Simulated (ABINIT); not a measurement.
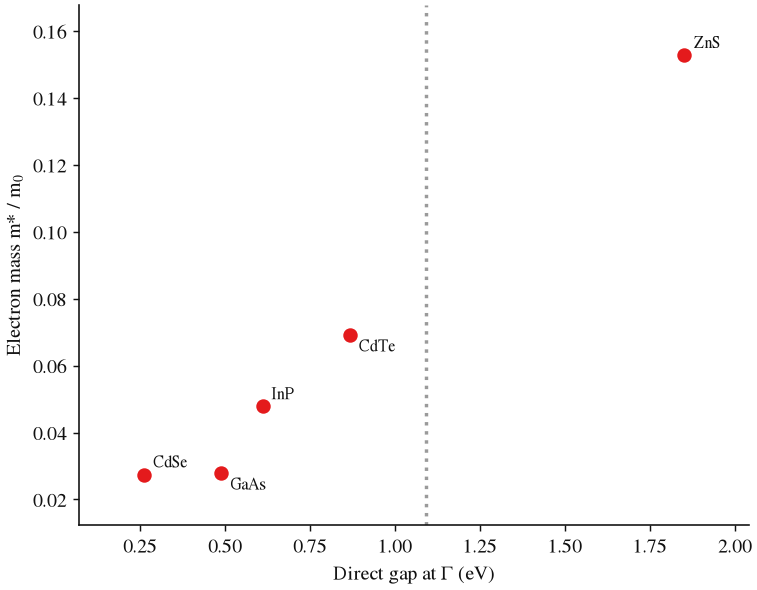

Electron mass at the conduction-band bottom at Γ (harmonic mean of the principal masses, from density-functional perturbation theory in ABINIT) against the direct gap on the same cell, functional and potentials, for zincblende compounds. No spin polarisation, no spin-orbit coupling; potentials: JTH PAW LDA v2.0, PseudoDojo NC SR LDA v0.4.1 standard, PseudoDojo NC SR PBE v0.4 stringent, PseudoDojo NC SR PBE v0.4.1 standard and PseudoDojo NC SR PBEsol v0.4 stringent.

| compound | functional | a (Å) | gap at Γ (eV) | m*/m0 |
| --- | --- | --- | --- | --- |
| CdSe | LDA | 6.141 | 0.262 | 0.0274 |
| GaAs | LDA | 5.600 | 0.490 | 0.0278 |
| InP | PBEsol | 5.861 | 0.611 | 0.048 |
| CdTe | PBE | 6.410 | 0.867 | 0.069 |
| ZnS | LDA | 5.404 | 1.851 | 0.153 |

Q: CuI (PBE, a = 6.063 Å) has a gap of 1.093 eV (dotted line). Estimate its electron mass.

A: The two-band k·p rule m0/m* = 1 + Ep/Eg turns each pair into an energy Ep: CdSe 9.3, GaAs 17.1, InP 12.2, CdTe 11.7 and ZnS 10.3 eV, with a median of 11.7 eV. Ep varies from compound to compound, so the gap fixes the mass only roughly. With the median, m*/m0 = 1/(1 + 11.7/1.093) = 0.086. The run gives 0.149 (Ep = 6.3 eV), so the estimate is 43 % low.

This Ep is only what the two-band rule gives at this level of theory; tabulated Kane energies are larger. An understated gap makes such a mass too light. Spin-orbit coupling is left out, which matters for I, Te, In, Se and As. The usual form of CdSe is wurtzite, though both occur.

Time and hardware: 12 timed runs behind this (inputs of 2 atoms) took 10 s to 2.8 min of wall time each (median 47 s), on one thread of various Arm Neoverse and Intel Xeon processors. Of these: LDA single point (3 runs), 12 to 33 s each; PBEsol single point, 39 s; PBE single point (2 runs), 1.9 to 2 min each. Launch command: `abinit run.abi > log 2>&1`. The times give a sense of scale, and aren't a controlled comparison. The hosts were shared with other jobs, which can slow a run.
